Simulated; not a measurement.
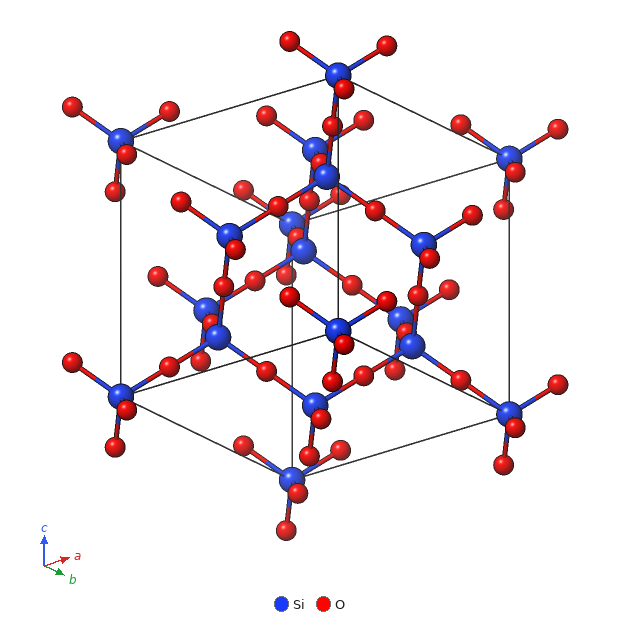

Drawn in the ball-and-stick manner and seen from a general direction. The conventional unit cell is outlined; an atom on or near a face, edge or corner is repeated at each equivalent position. A few atoms beyond the faces are included.

SiO2, space group Fd-3m (No. 227), a = 7.05 Å, b = 7.05 Å, c = 7.05 Å, α = 90.00°, β = 90.00°, γ = 90.00°.

The calculation used DFT r2SCAN, scalar-relativistic, plane waves, PAW, with a plane-wave cutoff of 500 eV, k-points about 0.26 Å⁻¹ apart, Gaussian smearing of 0.02 eV, no spin polarisation.

**Classify it as metallic or gapped, with the value.**

An insulator at this level, with a gap of 6.17 eV on the k-mesh (the true edges may lie between mesh points, so the gap can be somewhat smaller).

**State the hydrostatic pressure.**

The computed pressure is 30.7 GPa (compressed: it would expand).

Starting structure: a structure as deposited in the Crystallography Open Database. The cell was then strained or its atoms displaced on purpose. It was run through an electronic-structure code as a DFT input.

At this level of theory the cell isn't at rest (compressed, at 31 GPa), so its distances can differ from those at equilibrium, the more so the softer the solid.

The r2SCAN single point behind this (6 atoms in its input) took 3.5 s on one thread (processor not recorded). Command: `dft run input.yaml --threads 1 --pin off --max-ram 1331MiB --backend cpu --events-out ev --progress --plain --runs-dir out`. The program was a development build.
